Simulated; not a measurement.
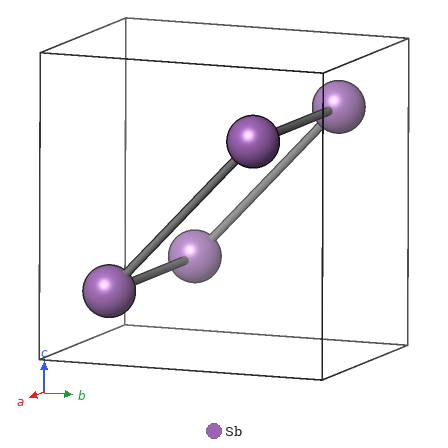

System: Sb, space group P2_1/m (No. 11). The picture shows the conventional cell.

Starting cell:
```
Sb
1.0
     3.12240    0.00000    0.00000
     0.00000    4.34752    0.00000
    -0.03891    0.00000    4.40585
Sb
2
Direct
  0.01139 0.25000 0.24117
  0.98861 0.75000 0.75883
```

Computed with an electronic-structure code: all-electron LAPW DFT, no spin polarisation; energies at scaled volumes of the given cell, shape and fractions fixed, counted from the fit's minimum, third-order Birch-Murnaghan fit. Level: PBEsol.

```
         setting                                   value
          k mesh                                   9×6×6
     occupations                             Fermi–Dirac
  smearing width                                 0.05 eV
      potentials  all electron LAPW, scalar relativistic
program settings               basis error eV/atom 0.001
```

Describe the result: the energy and pressure against volume. The volume takes the values 28.11, 28.71, 29.31, 29.90, 30.50, 31.10, 31.70 Å³/atom.

A third-order Birch–Murnaghan fit gives V0 = 28.74 Å³/atom, B0 = 60.7 GPa and B′ = 4.6. The energy is 2.71 meV/atom at volume 28.11 Å³/atom and 48.12 meV/atom at 31.70 Å³/atom; the lowest computed point is at volume 28.71 Å³/atom (0.00 meV/atom), and no other minimum shows. The pressure falls from 1.42 GPa at volume 28.11 Å³/atom to −4.75 GPa at 31.70 Å³/atom, and changes sign near 28.74 Å³/atom.

```
volume (Å³/atom)  energy (meV/atom)  pressure (GPa)
           28.11               2.71            1.42
           28.71               0.00            0.07
           29.31               2.05           -1.14
           29.90               8.33           -2.20
           30.50              18.36           -3.15
           31.10              31.75           -4.00
           31.70              48.12           -4.75
```

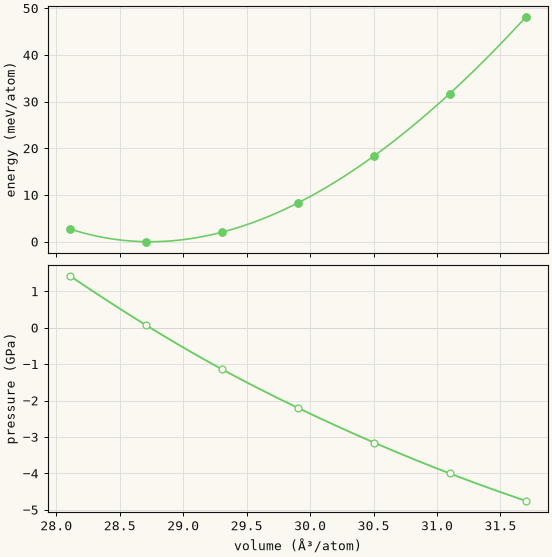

Note: the atomic fractions, and in a volume scan the shape, are frozen while scaling, which makes layered, chain and framework solids too stiff.

Cost: the PBEsol equation of state behind this (2 atoms in its input) needed 3.8 min on one thread of Intel Xeon at 2.7 GHz. The host was shared, and the program was a development build.
